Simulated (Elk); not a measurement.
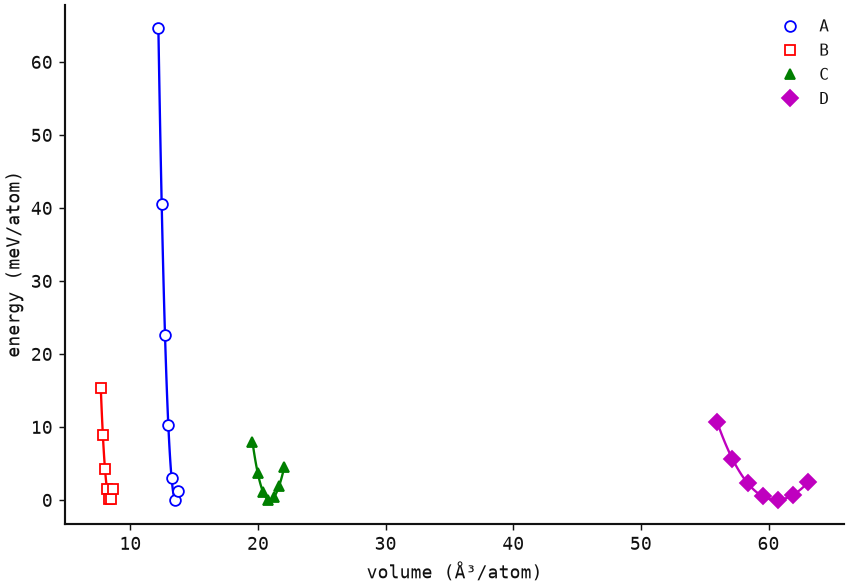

The figure shows the energy against volume, with one curve for each compound, for CdO, CsI, LiBr and LiF (all in space group Fm-3m (No. 225)). The labels are replaced by letters.

How it was computed, with Elk 11.2.3 (patched build): all-electron LAPW DFT, no spin polarisation; energies at scaled volumes of the given cell, shape and fractions fixed, counted from the fit's minimum, third-order Birch-Murnaghan fit. Level: PBE.

occupations Fermi–Dirac; smearing width 0.05 eV; potentials APW+lo converged.

Which letter stands for which compound?

A: CdO; B: LiF; C: LiBr; D: CsI.

Timing: 4 timed runs behind this (inputs of 2 atoms) needed 2.4 to 5.9 min of wall time each, on 4 threads of Arm Neoverse V1 or Intel Xeon 6975P-C (Granite Rapids). The hosts were shared with other jobs.
